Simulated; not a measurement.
What is the Fermi surface of ThS (space group Fm-3m, No. 225)?

The calculation's input:

```yaml
crystal:
  lattice:
    - [0.0, 2.841, 2.841]
    - [2.841, 0.0, 2.841]
    - [2.841, 2.841, 0.0]
  atoms:
    - { symbol: Th, position: [0.0, 0.0, 0.0] }
    - { symbol: S, position: [0.5, 0.5, 0.5] }
basis:
  ecutwfc: 420
kpoints:
  mp_grid: { grid: [12, 12, 12] }
hamiltonian:
  xc: pbe
scf:
  occupations: { method: gaussian, width: 0.05 }
output:
  forces: true
  eigenvalues: true
  eigenstates:
    nscf_kmesh: { grid: [34, 34, 34] }
    top_band: c6
    de_dk: true
    localisation: true
  stress: true
checkpoint:
  write: ck
  compress: false
  write_wavefunctions: false
  write_every: 100000
```

Launched as:

```sh
dft run input.yaml --threads 1 --pin off --max-ram 3072MiB --backend cpu --events-out ev --progress --plain --runs-dir out
```

These are results of DFT PBE, scalar-relativistic, plane waves, PAW; levels and slopes on a dense k mesh at the converged density, not measurements. No spin polarisation. k mesh for the levels: 34×34×34. Cell and positions as given, without relaxation.

Three bands cross the Fermi level; this is a three-dimensional metal. The density of states at the Fermi level is 1.3 states/eV per primitive cell. The intraband plasma frequency is 5.5 eV in all directions.

Band 9: an open hole network that joins neighbouring zones in all directions (8.8 % of the zone); weight Th (67 %) and S (33 %).
Band 10: one electron pocket centred at Γ (4.5 % of the zone) and six electron pockets centred at W (each 0.40 % of the zone); mean Fermi speed 6.8 × 10⁵ m/s; weight Th (67 %) and S (33 %).
Band 11: one electron pocket centred at Γ (1.9 % of the zone); mean Fermi speed 5.3 × 10⁵ m/s.
A pocket cut by a face of the zone is counted once with the part on the opposite face.
Weights are shares of the states' density in the atoms' Voronoi cells.

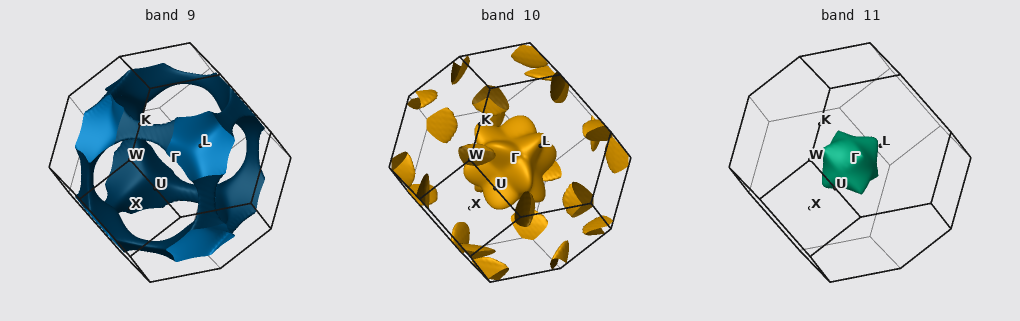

Each panel holds one band. The brighter face of a sheet looks towards empty states.

Spin-orbit coupling is left out; with Th it can split, shift or remove sheets. Necks and pockets thinner than about two mesh steps aren't resolved, so separate pockets may in truth be joined.

The run behind this (2 atoms in its input) needed 14 s of wall time on one thread of Intel Xeon 6975P-C (Granite Rapids), with a peak memory of 0.67 GiB. The host was shared, so the time is rough. The program was a development build.
